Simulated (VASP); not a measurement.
## Molecular dynamics, with input and output: Al3Cu2 (part 5 of 9)

The same run, continued: Al3Cu2 (P-3m1, 20 atoms in the cell); Kohn-Sham DFT of a periodic cell, PBE, VASP PAW PBE potentials, recommended, no spin polarisation (VASP 6.6.1); cutoff 420 eV, 2×2×2 k-mesh, methfessel-paxton of 0.2 eV. The structure derives from a Materials Project entry.

Geometry of the input (Å; fractional positions):
```
8.1839  0.0000  0.0000
-4.0920  7.0875  0.0000
0.0000  0.0000  4.9928
Cu 0.3333  0.1667  0.1605
Cu 0.3333  0.6667  0.1605
Cu 0.8333  0.1667  0.1605
Cu 0.8333  0.6667  0.1605
Cu 0.1667  0.3333  0.8395
Cu 0.1667  0.8333  0.8395
Cu 0.6667  0.3333  0.8395
Cu 0.6667  0.8333  0.8395
Al 0.3333  0.1667  0.6501
Al 0.3333  0.6667  0.6501
Al 0.8333  0.1667  0.6501
Al 0.8333  0.6667  0.6501
Al 0.1667  0.3333  0.3499
Al 0.1667  0.8333  0.3499
Al 0.6667  0.3333  0.3499
Al 0.6667  0.8333  0.3499
Al 0.0000  0.0000  0.0000
Al -0.0000  0.5000  0.0000
Al 0.5000  0.0000  0.0000
Al 0.5000  0.5000  0.0000
```

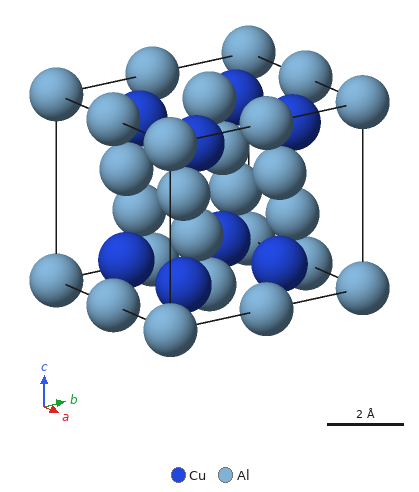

*The input geometry (spheres-only view of the cell of the calculation, seen slightly off an axis).*

### Parts of OUTCAR, continued
```
 k-point     4 :       0.5000    0.5000    0.0000
  band No.  band energies     occupation
      1      -2.1425      2.00000
      2      -2.0978      2.00000
      3      -0.7146      2.00000
      4      -0.6901      2.00000
      5       1.5826      2.00000
      6       1.6432      2.00000
      7       1.7717      2.00000
      8       1.7860      2.00000
      9       2.2320      2.00000
     10       2.2540      2.00000
     11       2.3115      2.00000
     12       2.3605      2.00000
     13       3.0358      2.00000
     14       3.0518      2.00000
     15       3.0553      2.00000
     16       3.0719      2.00000
     17       3.1920      2.00000
     18       3.2292      2.00000
     19       3.2479      2.00000
     20       3.2652      2.00000
     21       3.3165      2.00000
     22       3.3553      2.00000
     23       3.4305      2.00000
     24       3.4440      2.00000
     25       3.5185      2.00000
     26       3.5492      2.00000
     27       3.7324      2.00000
     28       3.7374      2.00000
     29       3.8378      2.00000
     30       3.8480      2.00000
     31       3.8822      2.00000
     32       3.9295      2.00000
     33       3.9446      2.00000
     34       3.9706      2.00000
     35       4.0152      2.00000
     36       4.0279      2.00000
     37       4.0648      2.00000
     38       4.0691      2.00000
     39       4.0801      2.00000
     40       4.0990      2.00000
     41       4.1600      2.00000
     42       4.1775      2.00000
     43       4.2613      2.00000
     44       4.2909      2.00000
     45       4.2965      2.00000
     46       4.3027      2.00000
     47       4.4515      2.00000
     48       4.4767      2.00000
     49       4.7658      2.00000
     50       4.8006      2.00000
     51       5.1053      2.00000
     52       5.1393      2.00000
     53       5.3480      2.00000
     54       5.4103      2.00000
     55       5.7713      2.00000
     56       5.8047      2.00000
     57       5.8425      2.00000
     58       5.8632      2.00000
     59       6.5152      2.00000
     60       6.5460      2.00000
     61       8.4728      1.56012
     62       8.5027      1.33886
     63       8.8245     -0.06324
     64       8.8442     -0.05505
     65       9.2072     -0.00003
     66       9.2296     -0.00001
     67       9.3099     -0.00000
     68       9.4437     -0.00000
     69      10.0146     -0.00000
     70      10.0369     -0.00000
     71      10.2462     -0.00000
     72      10.3315     -0.00000
     73      10.6344     -0.00000
     74      10.7550     -0.00000

 k-point     5 :       0.0000    0.0000    0.5000
  band No.  band energies     occupation
      1      -1.8321      2.00000
      2      -0.7929      2.00000
      3       0.7812      2.00000
      4       0.8686      2.00000
      5       0.9248      2.00000
      6       0.9332      2.00000
      7       0.9620      2.00000
      8       1.0679      2.00000
      9       1.3523      2.00000
     10       1.4108      2.00000
     11       1.4515      2.00000
     12       2.0067      2.00000
     13       2.0857      2.00000
     14       2.1242      2.00000
     15       2.9093      2.00000
     16       2.9602      2.00000
     17       3.0369      2.00000
     18       3.0435      2.00000
     19       3.0614      2.00000
     20       3.1204      2.00000
     21       3.3083      2.00000
     22       3.3597      2.00000
     23       3.4816      2.00000
     24       3.5038      2.00000
     25       3.5154      2.00000
     26       3.5400      2.00000
     27       3.5475      2.00000
     28       3.5858      2.00000
     29       3.6688      2.00000
     30       3.7150      2.00000
     31       3.7422      2.00000
     32       3.7501      2.00000
     33       3.7860      2.00000
     34       3.7973      2.00000
     35       3.8130      2.00000
     36       3.8662      2.00000
     37       3.9061      2.00000
     38       4.0281      2.00000
     39       4.1170      2.00000
     40       4.1398      2.00000
     41       4.1801      2.00000
     42       4.2054      2.00000
     43       4.2314      2.00000
     44       4.2468      2.00000
     45       4.2676      2.00000
     46       4.2836      2.00000
     47       4.2942      2.00000
     48       4.3082      2.00000
     49       4.3259      2.00000
     50       4.3590      2.00000
     51       4.4144      2.00000
     52       4.9469      2.00000
     53       4.9553      2.00000
     54       4.9713      2.00000
     55       6.6406      2.00000
     56       6.6590      2.00000
     57       6.6769      2.00000
     58       8.2380      2.05272
     59       8.2631      2.06335
     60       8.2937      2.07073
     61       9.0977     -0.00064
     62       9.1154     -0.00040
     63       9.1365     -0.00023
     64       9.3871     -0.00000
     65       9.4059     -0.00000
     66       9.4481     -0.00000
     67       9.5999     -0.00000
     68       9.6859     -0.00000
     69       9.8747     -0.00000
     70       9.9321     -0.00000
     71      10.3184     -0.00000
     72      10.7856     -0.00000
     73      10.8360     -0.00000
     74      10.8801     -0.00000

 k-point     6 :       0.5000    0.0000    0.5000
  band No.  band energies     occupation
      1      -1.1511      2.00000
      2      -1.0380      2.00000
      3      -0.1799      2.00000
      4      -0.0796      2.00000
      5       0.2997      2.00000
      6       0.3212      2.00000
      7       1.0029      2.00000
      8       1.1701      2.00000
      9       2.1357      2.00000
     10       2.1666      2.00000
     11       2.5305      2.00000
     12       2.5820      2.00000
     13       2.6256      2.00000
     14       2.6463      2.00000
     15       2.9033      2.00000
     16       3.0106      2.00000
     17       3.0218      2.00000
     18       3.0429      2.00000
     19       3.1583      2.00000
     20       3.1691      2.00000
     21       3.1905      2.00000
     22       3.2067      2.00000
     23       3.3051      2.00000
     24       3.3242      2.00000
     25       3.4151      2.00000
     26       3.4222      2.00000
     27       3.4978      2.00000
     28       3.5275      2.00000
     29       3.6182      2.00000
     30       3.6231      2.00000
     31       3.7912      2.00000
     32       3.8063      2.00000
     33       3.8652      2.00000
     34       3.8911      2.00000
     35       3.9654      2.00000
     36       3.9851      2.00000
     37       4.0309      2.00000
     38       4.0579      2.00000
     39       4.0811      2.00000
     40       4.0973      2.00000
     41       4.1246      2.00000
     42       4.1475      2.00000
     43       4.1633      2.00000
     44       4.2061      2.00000
     45       4.2198      2.00000
     46       4.2262      2.00000
     47       4.2586      2.00000
     48       4.2742      2.00000
     49       4.7401      2.00000
     50       4.7827      2.00000
     51       5.1097      2.00000
     52       5.1695      2.00000
     53       5.2295      2.00000
     54       5.2721      2.00000
     55       5.9622      2.00000
     56       5.9763      2.00000
     57       6.3431      2.00000
     58       6.4125      2.00000
     59       6.4401      2.00000
     60       6.5117      2.00000
     61       7.6346      2.00000
     62       7.6884      2.00000
     63       8.7828     -0.07064
     64       8.9086     -0.02700
     65       9.6011     -0.00000
     66       9.6710     -0.00000
     67       9.8134     -0.00000
     68       9.9067     -0.00000
     69      11.6499     -0.00000
     70      11.7748     -0.00000
     71      12.1332     -0.00000
     72      12.1777     -0.00000
     73      12.2177     -0.00000
     74      12.2938     -0.00000

 k-point     7 :       0.0000    0.5000    0.5000
  band No.  band energies     occupation
      1      -1.1646      2.00000
      2      -1.0281      2.00000
      3      -0.1586      2.00000
      4      -0.0959      2.00000
      5       0.3023      2.00000
      6       0.3119      2.00000
      7       1.0754      2.00000
      8       1.1206      2.00000
      9       2.1615      2.00000
     10       2.1700      2.00000
     11       2.4970      2.00000
     12       2.5420      2.00000
     13       2.6216      2.00000
     14       2.6800      2.00000
     15       2.8867      2.00000
     16       2.9355      2.00000
     17       3.0111      2.00000
     18       3.0554      2.00000
     19       3.1219      2.00000
     20       3.2012      2.00000
     21       3.2215      2.00000
     22       3.2457      2.00000
     23       3.3055      2.00000
     24       3.3443      2.00000
     25       3.3634      2.00000
     26       3.4843      2.00000
     27       3.4936      2.00000
     28       3.4998      2.00000
     29       3.5963      2.00000
     30       3.6237      2.00000
     31       3.7841      2.00000
     32       3.8032      2.00000
     33       3.8959      2.00000
     34       3.9029      2.00000
     35       3.9892      2.00000
     36       4.0172      2.00000
     37       4.0322      2.00000
     38       4.0523      2.00000
     39       4.0682      2.00000
     40       4.0784      2.00000
     41       4.1111      2.00000
     42       4.1391      2.00000
     43       4.1551      2.00000
     44       4.1925      2.00000
     45       4.2156      2.00000
     46       4.2410      2.00000
     47       4.2533      2.00000
     48       4.2844      2.00000
     49       4.7478      2.00000
     50       4.7631      2.00000
     51       5.1328      2.00000
     52       5.1568      2.00000
     53       5.2447      2.00000
     54       5.2464      2.00000
     55       5.9154      2.00000
     56       6.0519      2.00000
     57       6.3353      2.00000
     58       6.4104      2.00000
     59       6.4999      2.00000
     60       6.5528      2.00000
     61       7.5431      2.00000
     62       7.7322      2.00000
     63       8.7939     -0.07071
     64       8.8255     -0.06285
     65       9.5723     -0.00000
     66       9.6792     -0.00000
     67       9.8058     -0.00000
     68       9.9398     -0.00000
     69      11.6376     -0.00000
     70      11.8580     -0.00000
     71      12.1076     -0.00000
     72      12.1486     -0.00000
     73      12.2198     -0.00000
     74      12.3097     -0.00000

 k-point     8 :       0.5000    0.5000    0.5000
  band No.  band energies     occupation
      1      -1.1278      2.00000
      2      -1.0651      2.00000
      3      -0.1588      2.00000
      4      -0.1158      2.00000
      5       0.2953      2.00000
      6       0.3289      2.00000
      7       1.1077      2.00000
      8       1.1191      2.00000
      9       2.0885      2.00000
     10       2.1436      2.00000
     11       2.5637      2.00000
     12       2.5716      2.00000
     13       2.6638      2.00000
     14       2.6817      2.00000
     15       2.8684      2.00000
     16       2.8797      2.00000
     17       3.0389      2.00000
     18       3.0404      2.00000
     19       3.1377      2.00000
     20       3.1704      2.00000
     21       3.2305      2.00000
     22       3.2459      2.00000
     23       3.3198      2.00000
     24       3.3433      2.00000
     25       3.4397      2.00000
     26       3.4441      2.00000
     27       3.4905      2.00000
     28       3.5019      2.00000
     29       3.6474      2.00000
     30       3.6549      2.00000
     31       3.7891      2.00000
     32       3.8013      2.00000
     33       3.8385      2.00000
     34       3.8418      2.00000
     35       3.9709      2.00000
     36       4.0044      2.00000
     37       4.0240      2.00000
     38       4.0331      2.00000
     39       4.0597      2.00000
     40       4.0710      2.00000
     41       4.1148      2.00000
     42       4.1467      2.00000
     43       4.1831      2.00000
     44       4.1964      2.00000
     45       4.2062      2.00000
     46       4.2520      2.00000
     47       4.2761      2.00000
     48       4.3079      2.00000
     49       4.7969      2.00000
     50       4.8101      2.00000
     51       5.0984      2.00000
     52       5.1049      2.00000
     53       5.1382      2.00000
     54       5.1848      2.00000
     55       5.9699      2.00000
     56       6.0165      2.00000
     57       6.3888      2.00000
     58       6.4226      2.00000
     59       6.5455      2.00000
     60       6.5651      2.00000
     61       7.6382      2.00000
     62       7.6825      2.00000
     63       8.7526     -0.05834
     64       8.7872     -0.07090
     65       9.6630     -0.00000
     66       9.6855     -0.00000
     67       9.8218     -0.00000
     68       9.8510     -0.00000
     69      11.7277     -0.00000
     70      11.7495     -0.00000
     71      12.1232     -0.00000
     72      12.1407     -0.00000
     73      12.1763     -0.00000
     74      12.2277     -0.00000

------------------------ aborting loop because EDIFF is reached ----------------------------------------

  FORCE on cell =-STRESS in cart. coord.  units (eV):
  Direction    XX          YY          ZZ          XY          YZ          ZX
  --------------------------------------------------------------------------------------
  -------------------------------------------------------------------------------------
  Total        8.2532260      9.3399228     11.4533448      1.7554708     -0.6583266      0.1012751
  in kB       45.6604721     51.6725560     63.3649349      9.7120355     -3.6421517      0.5602983
  external PRESSURE =      53.5659877 kB  Pullay stress =       0.0000000 kB

 VOLUME and BASIS-vectors are now :
 -----------------------------------------------------------------------------
  energy-cutoff  :      420.00
  volume of cell :      289.60
      direct lattice vectors                 reciprocal lattice vectors
     8.183903274  0.000000000  0.000000000     0.122191082  0.070547054  0.000000000
    -4.091951637  7.087468137  0.000000000     0.000000000  0.141094109  0.000000000
     0.000000000  0.000000000  4.992778700     0.000000000  0.000000000  0.200289270

 POSITION                                       TOTAL-FORCE (eV/Angst)
 -----------------------------------------------------------------------------------
      2.00792      1.11720      0.81843         0.129826      0.115396     -0.136545
     -0.09858      4.81230      0.71896         0.908215     -0.396073      0.555727
      6.07131      1.23700      0.76224         0.230368     -0.361128      0.219633
      4.03400      4.80406      0.66072         0.155388     -0.517123      0.564611
      0.09160      2.38975      4.12563        -0.266069     -0.107571      0.092853
     -2.01159      5.80974      4.23703        -0.271563      0.343083     -0.267078
      4.16730      2.37638      4.27337        -0.372784     -0.057253     -0.086226
      2.10672      5.88548      4.31699        -0.324758      0.129182     -0.594877
      2.01731      1.01587      3.25083         0.078175      0.487660      0.176360
      0.07771      4.71274      3.25114        -0.154500      0.076240     -0.289954
      6.20419      1.26856      3.22547        -0.061205     -0.269134      0.056086
      4.11495      4.70752      3.19493        -0.153855     -0.200985     -0.083164
      0.02156      2.45075      1.67676        -0.057249     -0.305460      0.162926
     -2.09829      5.83164      1.73634         0.085351      0.323471      0.270346
      4.00662      2.24829      1.82546         0.144792      0.333221     -0.220593
      2.04049      5.89393      1.79385        -0.089033      0.347724      0.107247
      8.15144      0.04782      4.96625         0.251694      0.159283     -0.003673
     -2.04314      3.56051      0.14548        -0.125672     -0.386181     -0.315107
      0.01070      7.08059      4.94289        -0.078749      0.316359     -0.017697
      2.04610      3.51338      0.08325        -0.014402     -0.038788     -0.152479
 -----------------------------------------------------------------------------------
    total drift:                                0.013970     -0.008077      0.038394

  FREE ENERGIE OF THE ION-ELECTRON SYSTEM (eV)
  ---------------------------------------------------
  free  energy   TOTEN  =       -77.3014555957 eV

  energy  without entropy=      -77.3308160833  energy(sigma->0) =      -77.31124242

  ENERGY OF THE ELECTRON-ION-THERMOSTAT SYSTEM (eV)
  ---------------------------------------------------
% ion-electron   TOTEN  =       -77.301456  see above
  kinetic energy EKIN   =         0.359158
  kin. lattice  EKIN_LAT=         0.000000  (temperature  146.24 K)
  nose potential ES     =        -0.121136
  nose kinetic   EPS    =         0.065852
  ---------------------------------------------------
  total energy   ETOTAL =       -76.997581 eV
```

### CONTCAR
```
Al3Cu2
   1.00000000000000
     8.1839032736000004    0.0000000000000000    0.0000000000000000
    -4.0919516368000002    7.0874681370000001    0.0000000000000000
     0.0000000000000000    0.0000000000000000    4.9927786999999997
  Cu              Al
     8    12
Direct
     0.3241649341515190    0.1576300246753510    0.1639231829604915
     0.3274475743167116    0.6789872218107652    0.1439996886077733
     0.8291268728262770    0.1745330193964752    0.1526687209459777
     0.8318315921106916    0.6778248632596122    0.1323349265370313
     0.1797824348943431    0.3371795801735598    0.8263194494985965
     0.1640619526858674    0.8197194274423402    0.8486309513365068
     0.6768531010917339    0.3352930271867756    0.8559106835809884
     0.6726252464433686    0.8304066660512516    0.8646477287181020
     0.3181637129578984    0.1433332872654579    0.6511068554312145
     0.3419662207880190    0.6649404472109290    0.6511687842038669
     0.8475893938430807    0.1789862619260028    0.6460273909188849
     0.8349118429606706    0.6642036071800733    0.6399099593143353
     0.1755280193088108    0.3457864740137012    0.3358379589012689
     0.1550125453732749    0.8228106657081820    0.3477694086789083
     0.6481837227248073    0.3172205168571388    0.3656205796353459
     0.6651291153721922    0.8315985742854024    0.3592897281249219
    -0.0005930326456262    0.0067469197009859   -0.0053132771728811
     0.0015306496964714    0.5023676099410911    0.0291385402263475
     0.5008228910823453   -0.0009701268261315   -0.0099931573093374
     0.4978739803744732    0.4957169280371996    0.0166744841874916

  0.34341291E-03 -0.90097736E-03  0.12606344E-02
  0.48436891E-03  0.10744912E-02 -0.22700778E-02
  0.24266693E-03 -0.81968654E-03  0.12180811E-03
 -0.83098352E-03  0.99733729E-03 -0.18506131E-02
  0.13635910E-02  0.16726454E-02 -0.14852589E-02
  0.68680592E-03 -0.20815447E-02  0.15087002E-02
 -0.21588690E-04  0.49001084E-03  0.69843235E-03
  0.10476295E-02  0.31113400E-03  0.22543535E-02
  0.14000067E-02  0.23375951E-02 -0.31813062E-02
 -0.11959555E-03 -0.41935193E-03  0.39403919E-02
  0.25265688E-02 -0.12590469E-02 -0.91748094E-03
 -0.11312397E-02 -0.32115722E-02 -0.11128855E-03
  0.59625158E-03 -0.15900194E-02  0.64785093E-03
 -0.26292493E-03  0.22430045E-02 -0.82244857E-03
 -0.35464861E-02  0.72596898E-03  0.26558654E-02
 -0.20074637E-03  0.41388005E-02 -0.21107007E-02
 -0.38915255E-02 -0.31773054E-02  0.15481032E-03
  0.26552874E-02  0.23975867E-02  0.26356744E-03
 -0.23824534E-02 -0.26884764E-02 -0.12222838E-02
 -0.34528006E-02 -0.12480725E-02  0.14253184E-03
```

Run time: the PBE dynamics run behind this (20 atoms in its input) needed 13 min on one MPI rank of Intel Xeon 6975P-C (Granite Rapids). Command: `mpirun -np 1 vasp_std > vasp.out`. The host was shared with other jobs.
